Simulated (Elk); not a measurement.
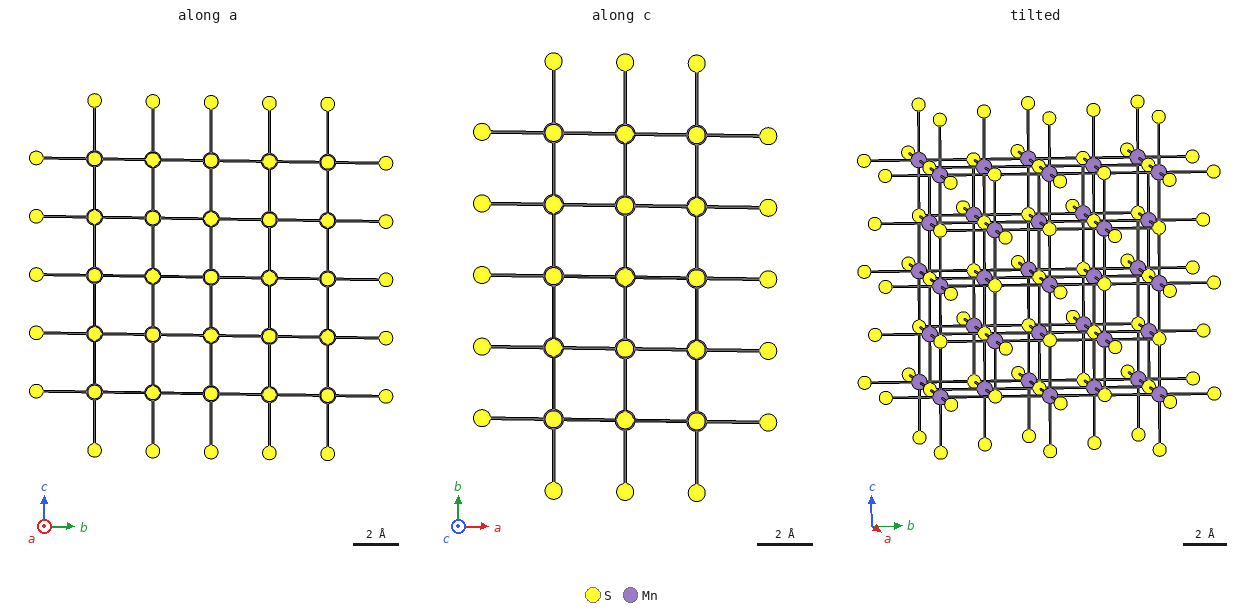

View along the a axis, along the c axis and slightly off an axis, drawn as a ball-and-stick model. 1×2×2 cells are drawn; the solid outline is the drawn cell (a repeat of the simulation cell). A few atoms beyond the faces are included.

- Formula: MnS.
- Strictly the space group is R-3m (No. 166, within 0.01 Å). It is a distorted form of a face-centred cubic structure, space group Fm-3m (No. 225) within 0.25 Å: rock salt (NaCl type).
- Cell content: 4 Mn, 4 S, that is 4 formula units.
- S is coordinated by six Mn in an octahedral arrangement at about 2.6 Å. Each Mn atom is coordinated by six S in an octahedral arrangement at about 2.6 Å.
- The bonds build a three-dimensional framework.

The structure comes from a structure as deposited in the Crystallography Open Database. The cell was then strained or its atoms displaced on purpose. A calculation with Elk used it as input.

Time and hardware: the Elk run behind this (2 atoms in its input) took 5.3 min on one thread (processor not recorded).
